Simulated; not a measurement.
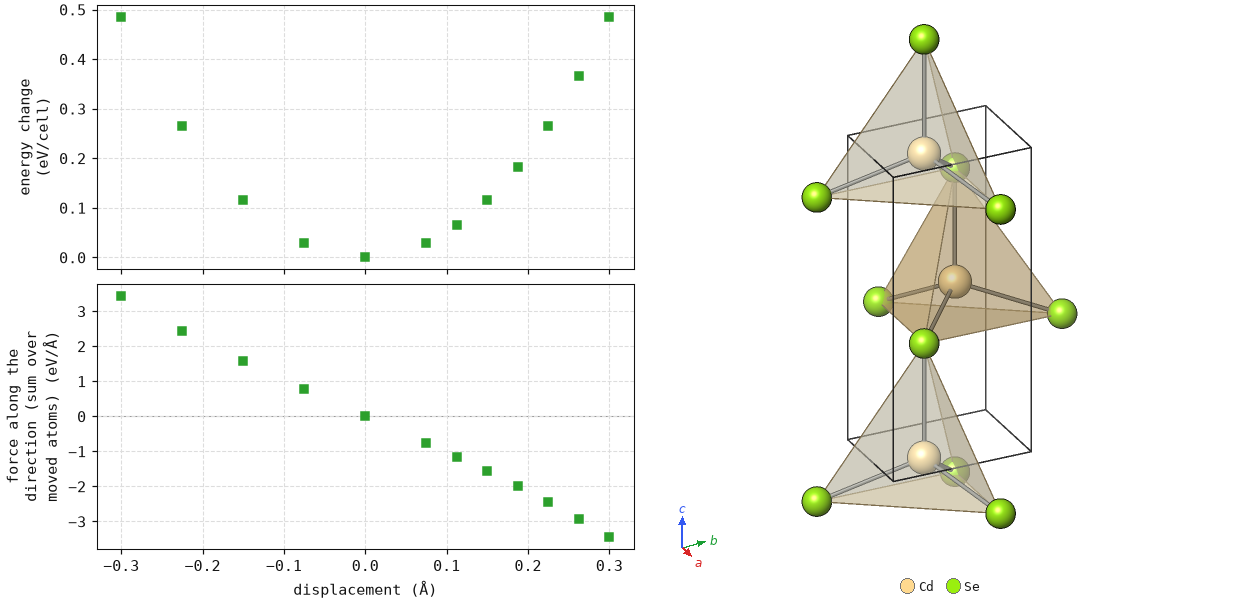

Figure. Energy change and force along the direction (sum over moved atoms) against displacement for CdSe, space group P6_3mc (No. 186). The cell is drawn beside the plot.

The points at displacement −0.225, −0.075, 0.15 and 0.3 follow from computed ones by symmetry.

The energy rises on both sides of the starting structure, which is therefore the lowest of these points. The energy change is 0.4854 eV/cell at displacement −0.3000 Å and 0.4854 eV/cell at 0.3000 Å; the lowest computed point is at displacement 0.0000 Å (0.0000 eV/cell). The force along the direction (sum over moved atoms) falls from 3.43 eV/Å at displacement −0.3000 Å to −3.43 eV/Å at 0.3000 Å, and changes sign near 0.000 Å. The harmonic force constant k (E = k x²/2 near the start) is 10.1 eV/Å².

Method: all atoms of one element of a crystal moved along a line, all else fixed, by plane-wave density functional theory with PAW datasets, free energies less that of the undisturbed cell; scalar-relativistic. Level: r2SCAN, no spin polarisation.

| setting | value |
| --- | --- |
| wave cutoff | 500 eV |
| k mesh | 6×6×4 |
| occupations | Gaussian |
| smearing width | 0.05 eV |
| k shift | (0, 0, 0) (mesh steps) |
| start | as given |
| moved element | Se |
| direction | (0.7071, −0.7071, 0) (Cartesian unit vector) |

The given structure:
```xyz
4
Lattice="4.2985 0.0000 0.0000 -2.1492 3.7226 0.0000 0.0000 0.0000 7.0152" Properties=species:S:1:pos:R:3 pbc="T T T"
Cd    2.1492    1.2409    0.0000
Cd    0.0000    2.4817    3.5076
Se    2.1492    1.2409    2.6307
Se    0.0000    2.4817    6.1383
```

Note: reference crystal is not relaxed.

Timing: 8 of the runs behind this (r2SCAN single point; inputs of 4 atoms) took 23 to 96 s of wall time each (median 85 s), on one thread of Arm Neoverse V2 or Intel Xeon Platinum 8259CL (Skylake/Cascade Lake). Launch command: `dft run input.yaml --threads 1 --pin off --max-ram 2560MiB --backend cpu --events-out ev --progress --plain --runs-dir out`. The hosts were shared, so the times are rough. The program was a development build.
